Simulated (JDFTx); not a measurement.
## Wannier calculation of HfPbO3

The run: wannier calculation of HfPbO3 (5 atoms in the cell). Method and program: Kohn-Sham DFT of a periodic cell, LDA, DFT+U, PseudoDojo-SR-PBE-0.5-standard + PseudoDojo-SR-PBE-0.4.1-standard, no spin polarisation (JDFTx 1.7.0 (patched build)).

The structure derives from a Materials Project entry.

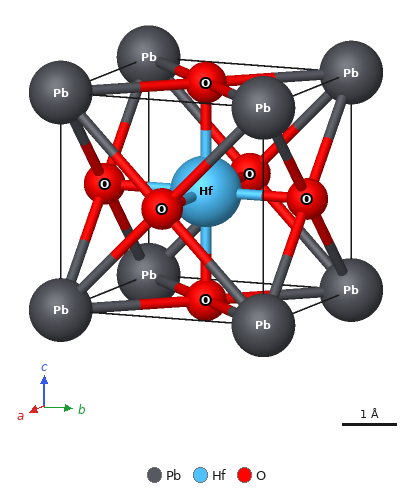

Figure 1. The structure as given in the input (ball-and-stick view of the cell of the calculation, seen slightly off an axis).

Input file
```
lattice \
    7.8527210061     0.0000000000     0.0000000000 \
    0.0000000000     7.8527210061     0.0000000000 \
    0.0000000000     0.0000000000     7.8527210061
coords-type Lattice
ion Pb     0.0000000000     0.0000000000     0.0000000000 1
ion Hf     0.5000000000     0.5000000000     0.5000000000 1
ion O      0.5000000000     0.5000000000     0.0000000000 1
ion O      0.5000000000     0.0000000000     0.5000000000 1
ion O      0.0000000000     0.5000000000     0.5000000000 1

ion-species pseudo/Pb.upf
ion-species pseudo/Hf.upf
ion-species pseudo/O.upf
elec-cutoff 42 336
elec-ex-corr lda-PW
kpoint-folding 5 5 5
elec-smearing Fermi 0.0018374661
elec-n-bands 30
add-U Hf d 0.036749
forces-output-coords Cartesian

wannier-initial-state run.$VAR
wannier-dump-name wannier.$VAR
wannier localizationMeasure RealSpace bStart 12 saveWfnsRealSpace no
wannier-minimize nIterations 1000 energyDiffThreshold 1e-6
wannier-center Gaussian 0.5726 0.5625 0.0691 1.2
wannier-center Gaussian 0.5305 0.0254 0.5776 1.2
wannier-center Gaussian 0.0587 0.5893 0.5527 1.2
wannier-center Gaussian 0.5617 0.4363 -0.0349 1.2
wannier-center Gaussian 0.5617 -0.0612 0.3988 1.2
wannier-center Gaussian 0.0784 0.4281 0.4581 1.2
wannier-center Gaussian 0.4333 0.5652 -0.0506 1.2
wannier-center Gaussian 0.4467 0.0447 0.4177 1.2
wannier-center Gaussian -0.0723 0.5703 0.4359 1.2
wannier-center Gaussian 0.4193 0.4683 0.0695 1.2
```

Launch command:
```bash
wannier -c 1 -i wannier.in -o wannier.out
```

Output
```
*************** JDFTx 1.7.0 (patched build) ***************

Input parsed successfully to the following command list (including defaults):
[... the input with its defaults ...]

---------- Setting up symmetries ----------

Found 48 point-group symmetries of the bravais lattice
Found 48 space-group symmetries with basis
Applied RMS atom displacement 0 bohrs to make symmetries exact.

---------- Initializing the Grid ----------
R =
[      7.85272            0            0  ]
[            0      7.85272            0  ]
[            0            0      7.85272  ]
unit cell volume = 484.24
G =
[   0.800128          0          0  ]
[          0   0.800128          0  ]
[          0          0   0.800128  ]
Minimum fftbox size, Smin = [  68  68  68  ]
Chosen fftbox size, S = [  70  70  70  ]

---------- Initializing tighter grid for wavefunction operations ----------
R =
[      7.85272            0            0  ]
[            0      7.85272            0  ]
[            0            0      7.85272  ]
unit cell volume = 484.24
G =
[   0.800128          0          0  ]
[          0   0.800128          0  ]
[          0          0   0.800128  ]
Minimum fftbox size, Smin = [  48  48  48  ]
Chosen fftbox size, S = [  48  48  48  ]

---------- Exchange Correlation functional ----------
Initalized Slater LDA exchange.
Initalized Perdew-Wang LDA correlation.

---------- Setting up pseudopotentials ----------
Width of ionic core gaussian charges (only for fluid interactions / plotting) set to 0

Reading pseudopotential file 'pseudo/Pb.upf':
  'Pb' pseudopotential, 'PBE' functional
  WARNING: this pseudopotential is for another kind of functional than that of the calculation, 'lda-PW'.
  Generated using ONCVPSP code by D. R. Hamann
  14 valence electrons, 3 orbitals, 6 projectors, 1001 radial grid points, with lMax = 2
    5D    l: 2   occupation: 10.0   eigenvalue: -0.778248
    6S    l: 0   occupation:  2.0   eigenvalue: -0.442471
    6P    l: 1   occupation:  2.0   eigenvalue: -0.128539
  Core radius for overlap checks: 2.30 bohrs.

Reading pseudopotential file 'pseudo/Hf.upf':
  'Hf' pseudopotential, 'PBE' functional
  WARNING: this pseudopotential is for another kind of functional than that of the calculation, 'lda-PW'.
  Generated using ONCVPSP code by D. R. Hamann
  12 valence electrons, 4 orbitals, 8 projectors, 1001 radial grid points, with lMax = 3
    5S    l: 0   occupation:  2.0   eigenvalue: -2.462799
    5P    l: 1   occupation:  6.0   eigenvalue: -1.307320
    5D    l: 2   occupation:  2.0   eigenvalue: -0.098817
    6S    l: 0   occupation:  2.0   eigenvalue: -0.187732
  Core radius for overlap checks: 2.38 bohrs.

Reading pseudopotential file 'pseudo/O.upf':
  'O' pseudopotential, 'PBE' functional
  WARNING: this pseudopotential is for another kind of functional than that of the calculation, 'lda-PW'.
  Generated using ONCVPSP code by D. R. Hamann
  6 valence electrons, 2 orbitals, 5 projectors, 936 radial grid points, with lMax = 2
    2S    l: 0   occupation:  2.0   eigenvalue: -0.880572
    2P    l: 1   occupation:  4.0   eigenvalue: -0.331869
  Core radius for overlap checks: 1.39 bohrs.

Initialized 3 species with 5 total atoms.

Folded 1 k-points by 5x5x5 to 125 k-points.

---------- Setting up k-points, bands, fillings ----------
Reduced to 10 k-points under symmetry.
Computing the number of bands and number of electrons
Reading initial fillings from 'run.fillings'.
nElectrons:  44.000000   nBands: 30   nStates: 10

----- Setting up reduced wavefunction bases (one per k-point) -----
average nbasis = 6289.976 , ideal nbasis = 6295.474

---------- Setting up ewald sum ----------
Optimum gaussian width for ewald sums = 2.395715 bohr.
Real space sum over 729 unit cells with max indices [  4  4  4  ]
Reciprocal space sum over 2197 terms with max indices [  6  6  6  ]

---------- Allocating electronic variables ----------
Reading eigenvalues from 'run.eigenvals'.
Initializing wave functions:  reading from 'run.wfns'

----- Initializing Supercell corresponding to k-point mesh -----
Lattice vector linear combinations in supercell:
[   5   0   0  ]
[   0   5   0  ]
[   0   0   5  ]
Supercell lattice vectors:
[  39.2636  0  0  ]
[  0  39.2636  0  ]
[  0  0  39.2636  ]

---------- Initializing Wannier Function solver ----------

---------- Initializing supercell grid for Wannier functions ----------
R =
[      39.2636            0            0  ]
[            0      39.2636            0  ]
[            0            0      39.2636  ]
unit cell volume = 60530
G =
[   0.160026          0          0  ]
[          0   0.160026          0  ]
[          0          0   0.160026  ]
Minimum fftbox size, Smin = [  116  116  116  ]
Chosen fftbox size, S = [  120  120  120  ]
Constructing Wigner-Seitz cell: 6 faces (6 quadrilaterals, 0 hexagons)
nbasis = 7497 for k = [   0.000   0.000   0.000  ]
nbasis = 786247 for k = [   0.000   0.000   0.000  ]

WannierMinimize: Iter:   0  Omega:  1.475173932544997e+02  |grad|_K:  6.545e+00
WannierMinimize: Iter:   1  Omega:  1.376643910165788e+02  |grad|_K:  8.630e+00  alpha:  4.518e-01  linmin: -2.114e-03
WannierMinimize: Iter:   2  Omega:  1.299084400582356e+02  |grad|_K:  5.690e+00  alpha:  1.000e+00  linmin: -1.980e-01
WannierMinimize: Iter:   3  Omega:  1.255917514984154e+02  |grad|_K:  4.347e+00  alpha:  1.000e+00  linmin: -5.360e-02
WannierMinimize: Iter:   4  Omega:  1.232125830239249e+02  |grad|_K:  4.263e+00  alpha:  1.000e+00  linmin: -1.019e-01
WannierMinimize: Iter:   5  Omega:  1.210056718052388e+02  |grad|_K:  3.633e+00  alpha:  1.000e+00  linmin: -4.072e-01
WannierMinimize: Iter:   6  Omega:  1.174516979051567e+02  |grad|_K:  5.299e+00  alpha:  1.000e+00  linmin:  4.144e-02
WannierMinimize: Iter:   7  Omega:  1.147365630935746e+02  |grad|_K:  6.103e+00  alpha:  1.000e+00  linmin:  2.389e-02
WannierMinimize: Iter:   8  Omega:  1.114947795748534e+02  |grad|_K:  4.503e+00  alpha:  1.000e+00  linmin: -2.737e-01
WannierMinimize: Iter:   9  Omega:  1.075115774065662e+02  |grad|_K:  5.707e+00  alpha:  1.000e+00  linmin: -3.274e-01
[... 24 further cycles ...]
WannierMinimize: Iter:  34  Omega:  5.367312089864728e+01  |grad|_K:  4.040e-02  alpha:  1.000e+00  linmin: -6.693e-01
WannierMinimize: Iter:  35  Omega:  5.367272693380733e+01  |grad|_K:  4.354e-02  alpha:  1.000e+00  linmin: -5.367e-02
WannierMinimize: Iter:  36  Omega:  5.367263465435279e+01  |grad|_K:  2.585e-02  alpha:  4.346e-01  linmin: -1.527e-08
WannierMinimize: Iter:  37  Omega:  5.367259397729768e+01  |grad|_K:  1.291e-02  alpha:  1.000e+00  linmin: -4.694e-01
WannierMinimize: Iter:  38  Omega:  5.367257242721535e+01  |grad|_K:  8.084e-03  alpha:  1.000e+00  linmin: -3.235e-01
WannierMinimize: Iter:  39  Omega:  5.367256326341482e+01  |grad|_K:  7.472e-03  alpha:  1.000e+00  linmin: -1.323e-01
WannierMinimize: Iter:  40  Omega:  5.367256004794140e+01  |grad|_K:  6.207e-03  alpha:  1.000e+00  linmin:  2.640e-01
WannierMinimize: Iter:  41  Omega:  5.367255832001128e+01  |grad|_K:  2.350e-03  alpha:  1.000e+00  linmin: -3.640e-01
WannierMinimize: Iter:  42  Omega:  5.367255780685315e+01  |grad|_K:  1.847e-03  alpha:  1.000e+00  linmin: -5.769e-01
WannierMinimize: Iter:  43  Omega:  5.367255704013630e+01  |grad|_K:  1.883e-03  alpha:  1.000e+00  linmin: -2.013e-01
WannierMinimize: Converged (|Delta Omega|<1.000000e-06 for 2 iters).

Optimum spread:
	Omega:  5.367255704013630e+01
	OmegaI: 5.289906813372349e+01

Centers in lattice coords:
	[ 0.500004 0.500002 4.35355e-06 ] spread: 5.10763 bohr^2
	[ 0.500001 1.68176e-06 0.500004 ] spread: 5.0983 bohr^2
	[ 4.0159e-06 0.500002 0.500004 ] spread: 5.14264 bohr^2
	[ 0.999911 0.999883 -7.1382e-06 ] spread: 7.18398 bohr^2
	[ 0.500003 -3.95073e-06 0.499993 ] spread: 5.39558 bohr^2
	[ 5.26255e-06 0.499997 0.499999 ] spread: 4.99359 bohr^2
	[ 0.499995 0.500003 -3.35773e-06 ] spread: 5.37726 bohr^2
	[ 0.499997 2.8934e-06 0.499998 ] spread: 5.00209 bohr^2
	[ -4.51275e-06 0.500005 0.499997 ] spread: 5.35991 bohr^2
	[ 0.499998 0.499998 3.69473e-06 ] spread: 5.01158 bohr^2
Dumping 'wannier.mlwfH' ... done. Relative discarded imaginary part: 1.658859e-07
Done!
```

Key numbers

- outcome: converged
- space group (tolerance 0.01 Å): Pm-3m (221)
- hardware: 1 thread of Arm Neoverse V1, 24 GiB of memory available, shared host
- wall time: 1.9 min
- peak memory: 0.49 GiB

Remarks

Notes on the run: WARNING: this pseudopotential is for another kind of functional than that of the calculation, 'lda-PW'. Points of doubt noted for this run: coarse mesh; may be a local minimum. Spin–orbit coupling is left out, which matters for Hf and Pb.
